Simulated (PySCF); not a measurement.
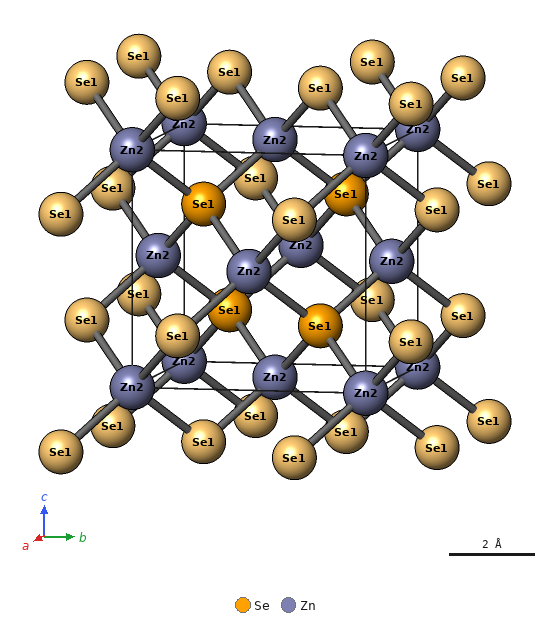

The structure (ball-and-stick view of the cell 4 times as large as that of the calculation, set on its symmetry axes, seen slightly off an axis; neighbours outside the cell are drawn fainter; atoms are numbered from 1 in the order of the input). An atom can appear more than once, as a periodic image. Near neighbours in the periodic cell (some may lie outside the picture): Se has 4 Zn at 2.45 Å; Zn has 4 Se at 2.45 Å.

Converge calculation of ZnSe

ZnSe (F-43m, 2 atoms in the cell), computed with Kohn-Sham DFT of a periodic cell in Gaussian orbitals, LDA, DZVP-MOLOPT-SR/GTH-PBE, no spin polarisation (PySCF 2.14.0).

The structure derives from an entry of the Crystallography Open Database. It belongs to a series of runs on one base structure; here: scf threshold = 1e-06.

**Output**
```
Discarded 0 diffused primitive functions, 0 contracted functions
time reversal: True
k-points in IBZ                         weights
  0:  0.000000,  0.000000,  0.000000    1/8
  1:  0.500000,  0.500000,  0.000000    3/8
  2:  0.500000,  0.500000,  0.500000    4/8

******** <class 'pyscf.pbc.scf.smearing.SmearingKsymAdaptedKRKS'> ********
method = SmearingKsymAdaptedKRKS
initial guess = minao
damping factor = 0
level_shift factor = 0
DIIS = <class 'pyscf.scf.diis.CDIIS'>
diis_start_cycle = 1
diis_space = 8
diis_damp = 0
SCF conv_tol = 1e-06
SCF conv_tol_grad = None
SCF max_cycles = 60
direct_scf = True
direct_scf_tol = 1e-13

******** PBC SCF flags ********
N kpts (BZ) = 8
N kpts (IBZ) = 3
Exchange divergence treatment (exxdiv) = ewald
    madelung (= occupied orbital energy shift) = 0.21404161592494453
    Total energy shift due to Ewald probe charge = -1/2 * Nelec*madelung = -1.92637454332
DF object = <pyscf.pbc.df.fft.FFTDF object>
XC functionals = LDA_X,LDA_C_PW
small_rho_cutoff = 0
Uniform grid, mesh = [49 49 49]
Set gradient conv threshold to 0.001
nelec by numeric integration = 18.00058138849307
init E= -69.7890625441308
    sigma = 0.00183747  Optimized mu = 0.238627412877  entropy = 0.00244729221943
nelec by numeric integration = 18.000000000003766
    Total E(T) = -69.6508616437891  Free energy = -69.6508661406152  E0 = -69.6508638922021
cycle= 1 E= -69.6508616437891  delta_E= 0.138  |g|= 0.707  |ddm|= 4.35
    sigma = 0.00183747  Optimized mu = 0.231530562482  entropy = 0.108982439658
nelec by numeric integration = 18.000000000026375
    Total E(T) = -69.5926200606202  Free energy = -69.5928203125836  E0 = -69.5927201866019
cycle= 2 E= -69.5926200606202  delta_E= 0.0582  |g|= 0.852  |ddm|= 2.86
    sigma = 0.00183747  Optimized mu = 0.229884147995  entropy = 0.00205713607176
nelec by numeric integration = 18.000000000011177
    Total E(T) = -69.7144332007095  Free energy = -69.7144369806353  E0 = -69.7144350906724
cycle= 3 E= -69.7144332007095  delta_E= -0.122  |g|= 0.0286  |ddm|= 1.96
    sigma = 0.00183747  Optimized mu = 0.233135918218  entropy = 0.00400001013452
nelec by numeric integration = 18.000000000011283
    Total E(T) = -69.7145403564215  Free energy = -69.7145477063202  E0 = -69.7145440313708
cycle= 4 E= -69.7145403564215  delta_E= -0.000107  |g|= 0.0134  |ddm|= 0.117
    sigma = 0.00183747  Optimized mu = 0.232071562664  entropy = 0.00308895940064
nelec by numeric integration = 18.000000000011383
    Total E(T) = -69.7145852548958  Free energy = -69.714590930766  E0 = -69.7145880928309
cycle= 5 E= -69.7145852548958  delta_E= -4.49e-05  |g|= 0.000549  |ddm|= 0.0426
    sigma = 0.00183747  Optimized mu = 0.232046756942  entropy = 0.00310139623999
nelec by numeric integration = 18.000000000011372
    Total E(T) = -69.7145852810911  Free energy = -69.7145909798136  E0 = -69.7145881304523
cycle= 6 E= -69.7145852810911  delta_E= -2.62e-08  |g|= 1.54e-05  |ddm|= 0.00123
    sigma = 0.00183747  Optimized mu = 0.232047755524  entropy = 0.00310199909198
nelec by numeric integration = 18.00000000001138
    Total E(T) = -69.7145852799376  Free energy = -69.7145909797678  E0 = -69.7145881298527
Extra cycle  E= -69.7145852799376  delta_E= 1.15e-09  |g|= 2.33e-05  |ddm|= 7.62e-05
converged SCF energy = -69.7145852799376
levels (eV)
k  0.0000  0.0000  0.0000   -7.390 -1.118 -1.118 -1.118 -0.775 -0.775 5.897 5.897 5.897 6.677 11.222 11.222 11.222 18.068
k  0.5000  0.5000  0.0000   -6.221 -1.091 -0.874 -0.874 -0.722 -0.578 0.739 3.538 3.538 8.332 9.056 17.041 17.041 17.092
k  0.5000  0.5000  0.5000   -6.520 -1.035 -1.035 -0.754 -0.754 -0.600 0.292 4.949 4.949 7.959 11.899 11.899 14.409 18.415
Mulliken charges [-0.01369  0.01369]
 ** Mulliken pop on meta-lowdin orthogonal AOs **
 ** Mulliken pop  **
pop of  0 Se 4s           1.82810
pop of  0 Se 5s           0.00219
pop of  0 Se 4px          1.73378
pop of  0 Se 4py          1.73378
pop of  0 Se 4pz          1.73378
pop of  0 Se 5px          0.00895
pop of  0 Se 5py          0.00895
pop of  0 Se 5pz          0.00895
pop of  0 Se 4dxy         0.00606
pop of  0 Se 4dyz         0.00606
pop of  0 Se 4dz^2        0.00367
pop of  0 Se 4dxz         0.00606
pop of  0 Se 4dx2-y2      0.00367
pop of  1 Zn 4s           0.76343
pop of  1 Zn 5s           0.00039
pop of  1 Zn 4px          0.02916
pop of  1 Zn 4py          0.02916
pop of  1 Zn 4pz          0.02916
pop of  1 Zn 5px          0.02135
pop of  1 Zn 5py          0.02135
pop of  1 Zn 5pz          0.02135
pop of  1 Zn 3dxy         1.99528
pop of  1 Zn 3dyz         1.99528
pop of  1 Zn 3dz^2        1.99465
pop of  1 Zn 3dxz         1.99528
pop of  1 Zn 3dx2-y2      1.99465
pop of  1 Zn 4dxy         0.00149
pop of  1 Zn 4dyz         0.00149
pop of  1 Zn 4dz^2        0.00078
pop of  1 Zn 4dxz         0.00149
pop of  1 Zn 4dx2-y2      0.00078
pop of  1 Zn 4f-3         0.00252
pop of  1 Zn 4f-2         0.00131
pop of  1 Zn 4f-1         0.00352
pop of  1 Zn 4f+0         0.00103
pop of  1 Zn 4f+1         0.00352
pop of  1 Zn 4f+2         0.00502
pop of  1 Zn 4f+3         0.00252
 ** Mulliken atomic charges  **
charge of    0Se =     -1.08403
charge of    1Zn =      1.08403
```

This output came from the following input.

**Input file**
```python
import json
import numpy as np
from pyscf.pbc import gto, scf, dft, df

cell = gto.Cell()
cell.basis = {'Se': 'DZVP-MOLOPT-SR-GTH-q6', 'Zn': 'DZVP-MOLOPT-SR-GTH-q12'}
cell.pseudo = {'Se': 'GTH-PBE-q6', 'Zn': 'GTH-PBE-q12'}
cell.fromfile('POSCAR', format='poscar')
cell.ke_cutoff = 192  # hartree
cell.exp_to_discard = 0.02
cell.precision = 1e-08
cell.space_group_symmetry = True
cell.symmorphic = False
cell.max_memory = 2940  # MB
cell.verbose = 4
cell.build()

res = {}
kpts = cell.make_kpts([2, 2, 2], space_group_symmetry=True, time_reversal_symmetry=True)
cell.space_group_symmetry = False  # the mesh holds the operations; no search on the supercells of the integral code
mf = dft.KRKS(cell, kpts, xc='LDA_X,LDA_C_PW')
mf = mf.multigrid_numint()
mf = mf.smearing(sigma=0.00183747, method='fermi')  # hartree
mf.conv_tol = 1e-06
mf.max_cycle = 60

mf.kernel()
res.update(converged=bool(mf.converged), e_tot=mf.e_tot, nelec=cell.nelectron, nao=cell.nao, mesh=list(map(int, cell.mesh)), a=cell.lattice_vectors().tolist(), coords=cell.atom_coords().tolist(),
           mo_energy=[np.real(x).tolist() for x in mf.mo_energy], mo_occ=[np.real(x).tolist() for x in mf.mo_occ])
res.update(e_free=mf.e_free, e_zero=mf.e_zero)
res.update(kpts=kpts.kpts_scaled_ibz.tolist(), weights=kpts.weights_ibz.tolist())
res['parts'] = {k: float(np.real(v)) for k, v in mf.scf_summary.items() if np.isscalar(v)}
json.dump(res, open('results.json', 'w'))
if not mf.converged:
    raise SystemExit('SCF not converged')

print('levels (eV)')
for i, kp in enumerate(res['kpts'][:40]):
    print('k %7.4f %7.4f %7.4f  ' % tuple(kp), ' '.join('%.3f' % (x * 27.211386) for x in res['mo_energy'][i][:14]))

mf = mf.to_khf()  # unfold to the whole mesh
kpts = mf.kpts
# Mulliken populations
dm, s = np.asarray(mf.make_rdm1()), np.asarray(mf.get_ovlp())
sites = cell.aoslice_by_atom()[:, 2:]
tot = np.einsum('kij,kji->i', dm, s).real / len(kpts)
res['mulliken'] = [cell.atom_charge(i) - tot[a0:a1].sum() for i, (a0, a1) in enumerate(sites)]
print('Mulliken charges', np.round(res['mulliken'], 5))
res['meta_lowdin'] = mf.mulliken_meta()[1].tolist()
res['done'] = True
json.dump(res, open('results.json', 'w'))
```

**File POSCAR**
```
ZnSe
1.0
    0.0000000000      2.8338000000      2.8338000000
    2.8338000000      0.0000000000      2.8338000000
    2.8338000000      2.8338000000      0.0000000000
Se Zn
1 1
Direct
    0.7500000000      0.7500000000      0.7500000000
    0.0000000000      0.0000000000      0.0000000000
```

Launch command:
```bash
OMP_NUM_THREADS=2 python -u run.py > log
```

**Summary**

- outcome: converged
- space group (tolerance 0.01 Å): F-43m (216)
- electrons treated: 18
- free energy: −1897.0307 eV
- total energy: −1897.0305 eV
- Fermi energy: 6.314 eV
- gap on the k-point mesh: 0.78 eV
- hardware: 2 threads of Intel Xeon @ 2.50GHz (Skylake/Cascade Lake), 189 GiB of memory available, shared host
- wall time: 7.3 min (CPU time 14 min)
- peak memory: 0.42 GiB

**Remarks**

Points of doubt noted for this run: coarse mesh. The mesh needn't hold the band edges, so the true gap of this method can differ. The k-point mesh may be coarse for a cell of this size, so the results may not be converged.
